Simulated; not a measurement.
Input

```
crystal:
  lattice:
    - [2.72525, -2.72525, 0.0]
    - [2.72525, 0.0, -2.72525]
    - [8.6299583333, 4.087875, 3.6336666667]
  atoms:
    - { symbol: Ga, position: [0.60415, 0.5833111111, 0.1250333333] }
    - { symbol: Ga, position: [-0.39585, -0.5278, 0.7917] }
    - { symbol: Ga, position: [0.10415, 0.0277555556, 0.4583666667] }
    - { symbol: P, position: [0.22915, 0.0833111111, 0.8750333333] }
    - { symbol: P, position: [0.72915, 0.6388666667, 0.5417] }
    - { symbol: P, position: [0.22915, 0.1944222222, 0.2083666667] }
basis:
  ecutwfc: 420
kpoints:
  mp_grid: { grid: [8, 8, 3] }
hamiltonian:
  xc: pbe
scf:
  occupations: { method: gaussian, width: 0.05 }
output:
  forces: true
  stress: true
  eigenvalues: true
  write_density: true
  write_potential: true
  elf: true
  volumetric_format: npy
```

Command:

```sh
dft run input.yaml --threads 2 --pin off --max-ram 5120MiB --backend cpu --events-out ev --progress --plain --runs-dir out
```

Below, planes, directions and counts refer to the conventional cell (a = 3.85 Å, b = 3.85 Å, c = 9.59 Å, α = 82.30°, β = 80.36°, γ = 60.00°).

Space group P1; not relaxed (largest force 0.9 eV/Å).

Level of theory: DFT PBE, scalar-relativistic, plane waves, PAW.

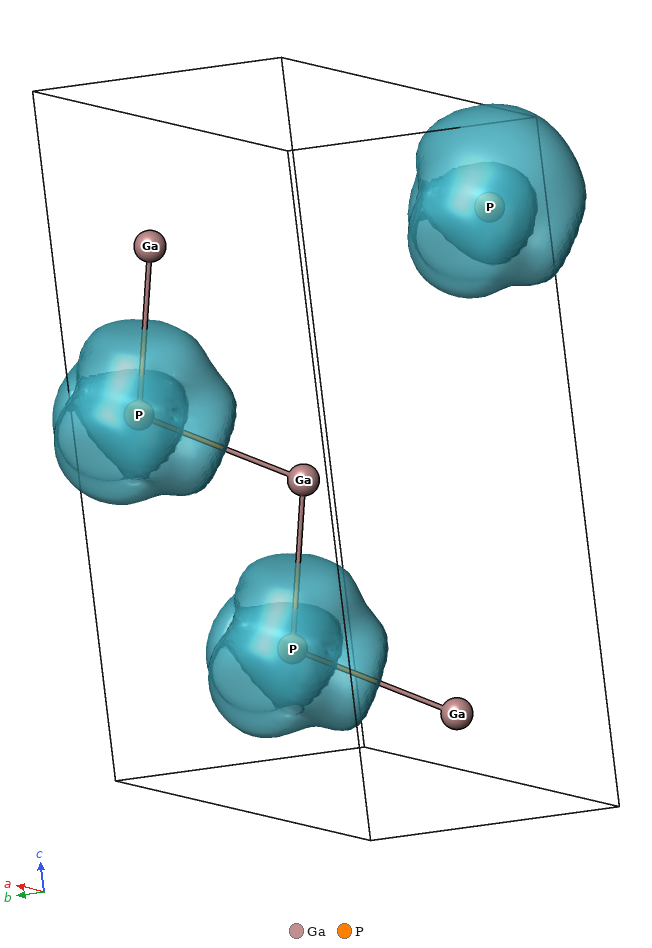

GaP. Isosurface of the ELF at 0.7 (cyan), seen at an oblique angle. Only the valence region is drawn (cores and ρ < 0.01 e/Å³ removed). Sticks mark near contacts.

In a PAW calculation such maps are meaningful between the atoms, not at the nuclei.

Question: What do the ELF domains correspond to?

Answer: The ELF exceeds this value in three regions on P in which the atom's valence shell and bonds are merged, counted in one cell of 6 atoms. Regions shared between cells count once. Along the contacts the grid gives the following. Ga–P (2.36 Å): the ELF peaks at about 0.90 in the valence shell of P, 0.9 Å from its nucleus, and is about 0.75 at the midpoint.

The PBE single point behind this (6 atoms in its input) took 34 s (wall time) on 2 threads of Arm Neoverse V1, with a peak memory of 0.55 GiB. The host was shared, and the program was a development build.
